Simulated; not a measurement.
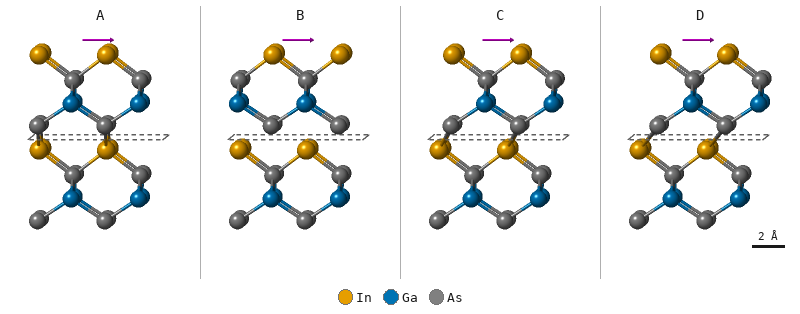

Solid InGaAs2 (P-4m2): the crystal above a cut along the (0 0 1) plane of the conventional cell (between a plane of In below and one of As above, 1.60 Å apart) is slid rigidly by fractions of an in-plane lattice vector 4.23 Å long (a generalised stacking fault). One cut stands in each cell, which starts 11.9 Å high; nothing is relaxed, and the dashed outline marks the cut, the arrow on top the direction of slip. A ball-and-stick model of the layers on both sides of the cut, seen from the side, nearly along the cut plane.

Level of theory: DFT PBEsol, scalar-relativistic, plane waves, PAW. Set-up: plane-wave cutoff 420 eV; k-point mesh 11 × 11 × 4; occupations gaussian; smearing width 0.15 eV; no spin polarisation. Energies (free energies at the smearing named) are counted from the cell as listed in its source, which wasn't relaxed.

Q: Order these geometries by energy, lowest first.

A: Lowest first: A (the slip 0.00, 0 mJ/m²), C (the slip 0.20, 363 mJ/m²), D (the slip 0.30, 825 mJ/m²), B (the slip 0.50, 1480 mJ/m²). Over the whole scan: the curve starts and ends at zero, since a full lattice vector restores the crystal. Its highest computed point is 1480 mJ/m² at slip 0.50, which the unstable stacking-fault energy of this rigid path equals or slightly exceeds. No local minimum shows among the points, so there is no metastable fault on this line. The path is symmetric about half-way. Relaxation across the fault would lower the values.

Cost: 6 of the runs behind this (PBEsol single point; inputs of 8 atoms) took 48 s to 2.2 min of wall time each (median 1.7 min), on 2 threads of Arm Neoverse V1. Launch command: `dft run input.yaml --threads 2 --pin off --max-ram 5120MiB --backend cpu --events-out ev --progress --plain --runs-dir out`. The hosts were shared, so the times are rough. The program was a development build.
